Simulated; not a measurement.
```cif
data_structure
_symmetry_space_group_name_H-M 'P 1'
_symmetry_Int_Tables_number 1
_cell_length_a 2.8439
_cell_length_b 2.8439
_cell_length_c 2.7921
_cell_angle_alpha 90.000
_cell_angle_beta 90.000
_cell_angle_gamma 120.000
_cell_volume 19.56
loop_
_atom_site_label
_atom_site_type_symbol
_atom_site_fract_x
_atom_site_fract_y
_atom_site_fract_z
_atom_site_occupancy
Ta1 Ta 0.33333 0.66667 0.50000 1
N1 N 0.00000 0.00000 0.00000 1
```

Space group P-6m2; computed pressure about 36 GPa in this cell.

All numbers below come from an electronic-structure code, DFT PBEsol, scalar-relativistic, plane waves, PAW.

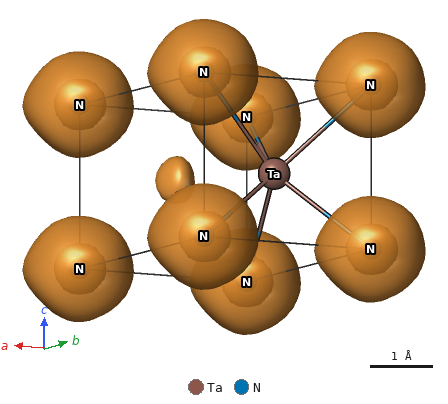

TaN. Isosurface of the ELF at 0.65 (orange), seen at an oblique angle. Core shells and regions of very low density are left out. Sticks mark near contacts.

In a PAW calculation such maps are meaningful between the atoms, not at the nuclei.

Q: Describe the localisation domains.

A: The surface consists of one region wrapped around N (its valence shell) and one pocket between the atoms, centred on no nucleus (multi-centre or interstitial), counted in one cell of 2 atoms. Any copies at cell faces, edges or corners count once. Along the contacts the grid gives the following. Ta–N (2.16 Å): the ELF peaks at about 0.80 in the valence shell of N, 0.6 Å from its nucleus, and is about 0.20 at the midpoint; no shared electron pair shows on this line. Ta–Ta (2.79 Å): the ELF is about 0.25 at the midpoint; no shared electron pair shows on this line.

Q: Does the calculation give a band gap?

A: It has no gap at the Fermi level in this calculation; for some compounds with open d or f shells that is a failure of the functional, or of the magnetic order tried, and not a property.

Time and hardware: the PBEsol single point behind this (2 atoms in its input) needed 5.5 s of wall time on one thread of AMD EPYC 9R45 (Zen 5), with a peak memory of 0.53 GiB. Command: `dft run input.yaml --threads 1 --pin off --max-ram 2048MiB --backend cpu --events-out ev --progress --plain --runs-dir out`. The host was shared, so the time is rough. The program was a development build.
